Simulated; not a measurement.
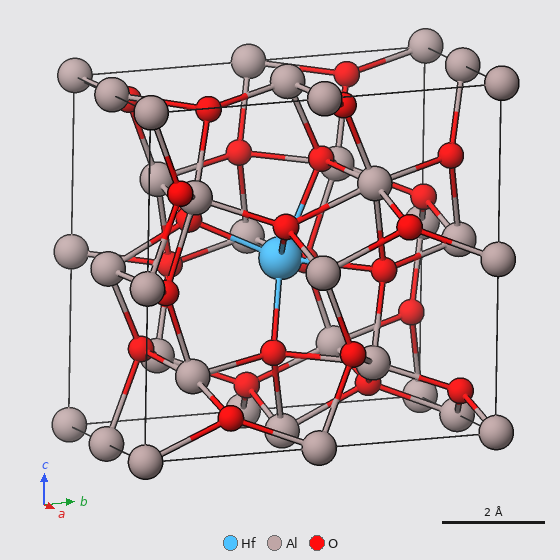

An orthographic ball-and-stick view of the structure, slightly off an axis. The lines enclose the supercell; boundary atoms appear with their images. The host is Al₂O₃, in a cell of 40 sites, and the cell carries a charge of +1.

### Spot the defect.

Hafnium on an aluminium site (a substitutional impurity). It is bonded to six O at about 2.0 to 2.1 Å. Not all metal-metal contacts are counted.

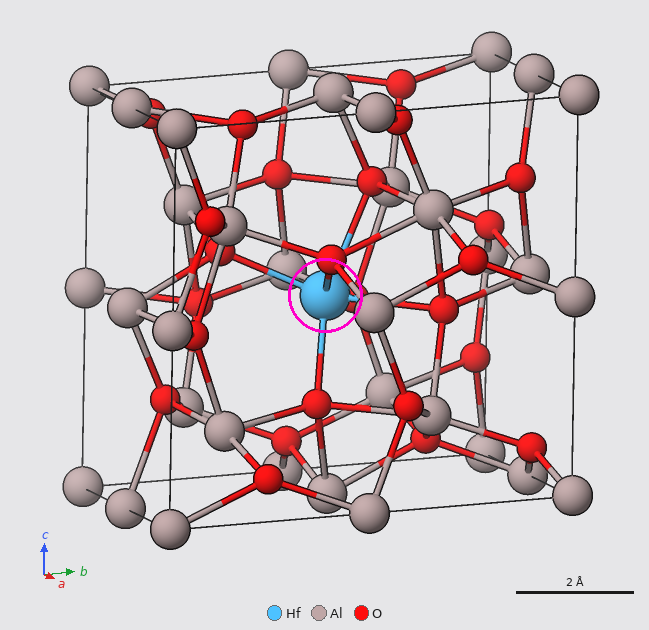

The same cell with a ring at the defect's site.

The atoms were relaxed in the host's cell with DFT PBEsol, scalar-relativistic, plane waves, PAW.

Run time: the PBEsol relaxation behind this (40 atoms in its input) took 14 s of wall time on 8 threads of Arm Neoverse V1, with a peak memory of 0.85 GiB. The machine was shared, so the time is rough. The program was a development build.
